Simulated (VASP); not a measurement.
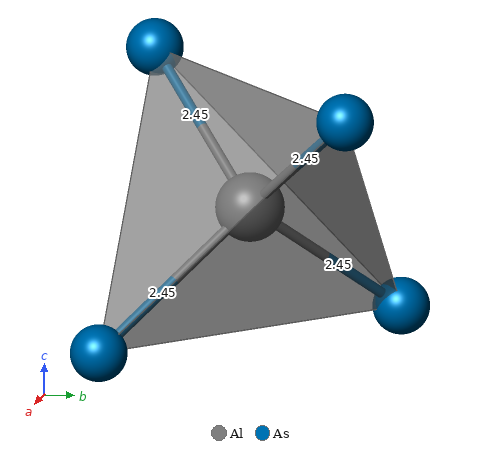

Coordination of Al in AlAs (F-43m); bond lengths in Å. Shape measures S are computed against regular polyhedra or, for capped shapes, the nearer of the equal-edge and equal-bond forms. Origin: an entry of the Crystallography Open Database, as set up for an electronic-structure calculation.

### Name the coordination polyhedron and say how regular it is.

AlAs4: an essentially ideal tetrahedron (coordination number 4, S = 0.00; next best see-saw, S = 9.8).

### Does the central atom sit at the centroid of its ligands?

Yes, to within 0.01 Å; the site symmetry is -43m.

Cost: the PBE single point behind this (2 atoms in its input) took 10 s on one MPI rank of Intel Xeon Platinum 8488C (Sapphire Rapids). The command was `mpirun -np 1 vasp_std > vasp.out`. The host was shared with other jobs.
